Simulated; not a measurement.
```yaml
crystal:
  lattice:
    - [3.23002, 0.00000, 0.00000]
    - [-1.61501, 2.79728, 0.00000]
    - [0.00000, 0.00000, 27.45273]
  atoms:
    - { symbol: O, position: [0.33333, 0.66667, 0.30962] }
    - { symbol: Zn, position: [0.66667, 0.33333, 0.33262] }
    - { symbol: O, position: [0.66667, 0.33333, 0.40459] }
    - { symbol: Zn, position: [0.33333, 0.66667, 0.42759] }
    - { symbol: O, position: [0.33333, 0.66667, 0.50075] }
    - { symbol: Zn, position: [0.66667, 0.33333, 0.52168] }
    - { symbol: O, position: [0.66667, 0.33333, 0.59509] }
    - { symbol: Zn, position: [0.33333, 0.66667, 0.61957] }
    - { symbol: Ge, position: [0.00000, 0.00000, 0.69944] }
```

Relaxed with some atoms or directions held in place (force components of up to 1.5 eV/Å remain); the SCF solution may not be the lowest one; the program warned that a starting moment wasn't kept; spin-polarised.

The calculation used an electronic-structure code, DFT PBEsol, scalar-relativistic, plane waves, PAW.

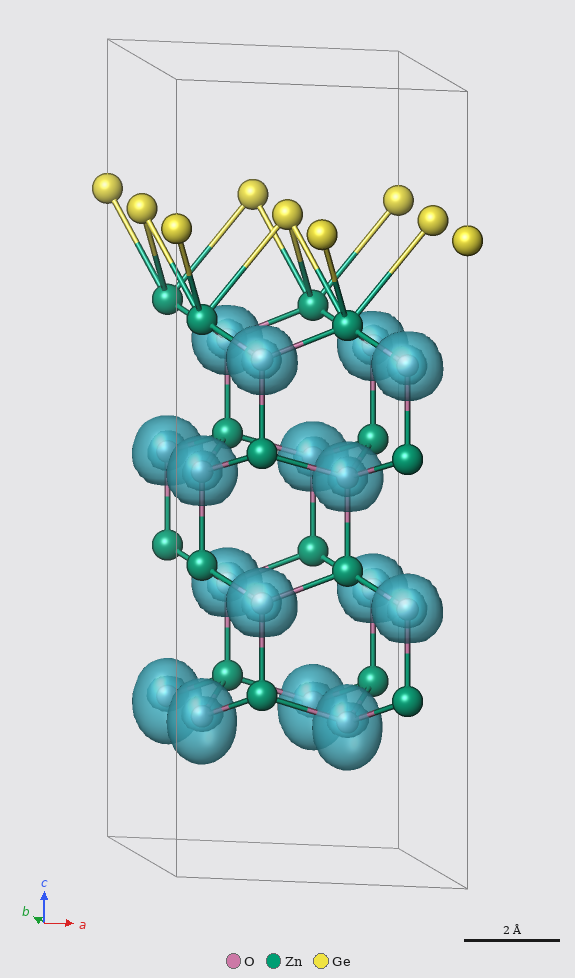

Zn4GeO4 (slab). Isosurface of the ELF at 0.75 (cyan), seen slightly off an axis. Only the valence region is drawn (cores and ρ < 0.01 e/Å³ removed). Sticks mark near contacts.

In a PAW calculation such maps are meaningful between the atoms, not at the nuclei.

> What do the ELF domains correspond to?

The surface consists of four regions wrapped around O (the valence shell of each), counted in one cell of 9 atoms. Counts are for one cell; the picture repeats the cell along the surface. Profiles from the grid: Zn–O (1.95 Å): the ELF peaks at about 0.85 in the valence shell of O, 0.6 Å from its nucleus, and is about 0.25 at the midpoint; no shared electron pair shows on this line. Zn–Ge (2.88 Å): the ELF is about 0.35 at the midpoint (no shared electron pair shows on this line).

Timing: the PBEsol relaxation behind this (9 atoms in its input) took 5.1 min on 2 threads of Intel Xeon Platinum 8488C (Sapphire Rapids), with a peak memory of 0.72 GiB. Launch command: `dft run input.yaml --threads 2 --pin off --max-ram 5120MiB --backend cpu --events-out ev --progress --plain --runs-dir out`. The host was shared with other jobs. The program was a development build.
